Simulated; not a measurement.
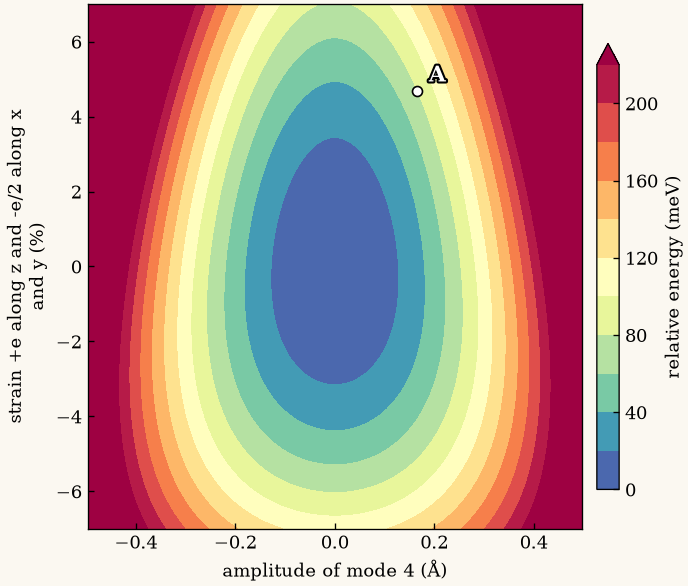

KCl (Fm-3m, No. 225; 4 atoms in the cell). The energy is mapped over a normal mode and a strain (zone-centre modes of the 4-atom cell of this scan, which folds in the wave vector (0, 0, 1/2) of the primitive cell) (x, y and z along the cube axes). Coordinates scanned: (1) amplitude of mode 4 (92 cm⁻¹), largest displacement in the unstrained cell; (2) strain +e along z and -e/2 along x and y. Nothing is relaxed (the pattern is fixed in fractional coordinates). Grid: 7 × 7 points; 28 points were computed and 21 follow by symmetry. Points are written as (first, second). All energies are given in meV per cell relative to the lowest grid point. Theory: DFT PBE, scalar-relativistic, plane waves, PAW. Settings: cutoff 420 eV, k-mesh 6×6×6, gaussian smearing 0.05 eV, no spin polarisation.

Drawn: filled contours, one colour for all values above the top of the scale, the point A. Between grid points the surface is interpolated.

Is A at rest? If not, where is it pushed?

A, at (0.166 Å, 4.67 %), is not a stationary point. The computed force is 530 meV for each Å towards smaller values of the first coordinate and 17 meV for each 1 % towards smaller values of the second coordinate.

Time and hardware: the run behind this (4 atoms in its input) needed 13 min on one thread of Arm Neoverse N1. The command was `dft run input.yaml --threads 1 --pin off --max-ram 2048MiB --backend cpu --events-out ev --progress --plain --runs-dir out`. The host was shared with other jobs. The program was a development build.
